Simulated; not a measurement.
A periodic structure is given below.

```xyz
8
Lattice="6.3130 0.0000 0.0000 0.0000 6.3130 0.0000 0.0000 0.0000 6.3130" Properties=species:S:1:pos:R:3 pbc="T T T"
Sn    0.0000    0.0000    0.0000
Te    3.1565    0.0000    0.0000
Sn    0.0000    3.1565    3.1565
Te    3.1565    3.1565    3.1565
Sn    3.1565    0.0000    3.1565
Te    0.0000    0.0000    3.1565
Sn    3.1565    3.1565    0.0000
Te    0.0000    3.1565    0.0000
```

Question: Interpret the file: composition, symmetry and coordination.

Answer: The structure is one of SnTe. Space group Fm-3m (No. 225), lattice face-centred cubic. It belongs to the family called rock salt (NaCl type). Cell content: 4 Sn, 4 Te, that is 4 formula units. Around each Sn lie six Te in an octahedral arrangement at 3.16 Å. The coordination shell of Te holds six Sn in an octahedral arrangement at 3.16 Å. The bonds build a three-dimensional framework.

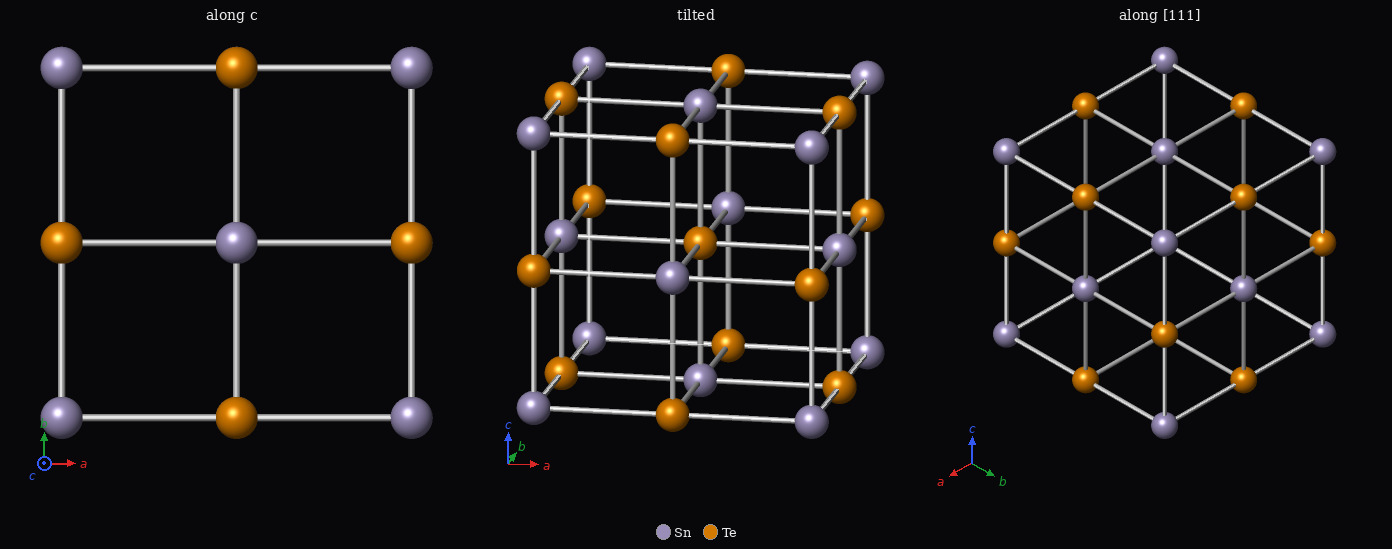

An orthographic ball-and-stick view of the structure, along the c axis, slightly off an axis and along [111]. The wireframe shows the conventional unit cell.

The structure comes from a structure as deposited in the Crystallography Open Database. Earlier steps of the study, as a rule a relaxation of our own, may have changed the cell and positions, so they can lie some per cent off the listed ones. The program was used for an electronic-structure calculation on it.

Run time: the run behind this (2 atoms in its input) took 24 s of wall time on one thread of Arm Neoverse V2, with a peak memory of 0.43 GiB. The command was `dft run input.yaml --threads 1 --pin off --max-ram 2048MiB --backend cpu --events-out ev --progress --plain --runs-dir out`. The host was shared, and the program was a development build.
